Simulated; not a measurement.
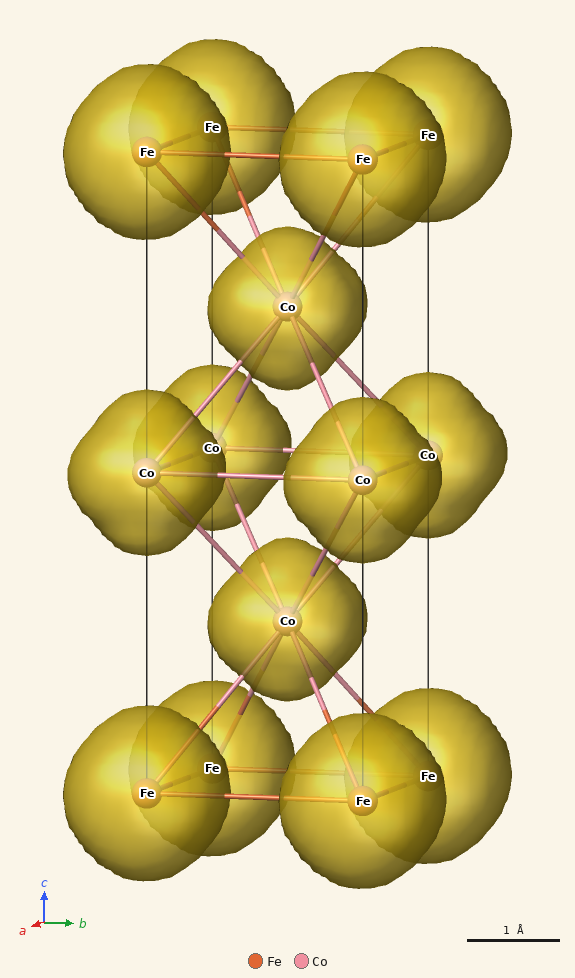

Figure. FeCo3. Isosurface of the spin density at +0.1 e/Å³ (yellow), seen slightly off an axis. Sticks mark near contacts.

Space group P4/mmm; a cell that goes back to a database of computed crystals (as listed there, or changed since), not necessarily the ambient phase; not relaxed (largest force 0.4 eV/Å); computed pressure about 7 GPa in this cell; spin-polarised.

Computed with an electronic-structure code, DFT r2SCAN, scalar-relativistic, plane waves, PAW.

In a PAW calculation such maps are meaningful between the atoms, not at the nuclei.

```yaml
crystal:
  lattice:
    - [2.46601, 0.00000, 0.00000]
    - [0.00000, 2.46601, 0.00000]
    - [0.00000, 0.00000, 7.06346]
  atoms:
    - { symbol: Fe, position: [0.00000, 0.00000, 0.00000] }
    - { symbol: Co, position: [0.50000, 0.50000, 0.74540] }
    - { symbol: Co, position: [0.00000, 0.00000, 0.50000] }
    - { symbol: Co, position: [0.50000, 0.50000, 0.25460] }
```

Describe the spin distribution.

The largest spin moments sit on Fe: +2.8 μB; Co: +1.9 μB (×3) in one cell of 4 atoms: parallel main moments (a ferromagnetic arrangement) in this solution. The cell of the calculation (4 atoms) carries 8.1 μB of net spin moment.

A run of the r2SCAN single point behind this (4 atoms in its input) needed 7.9 min on one thread of Intel Xeon at 2.5 GHz (Skylake/Cascade Lake), with a peak memory of 1.2 GiB. Launch command: `dft run input.yaml --threads 1 --pin off --max-ram 2560MiB --backend cpu --events-out ev --progress --plain --runs-dir out`. The host was shared, and the program was a development build.
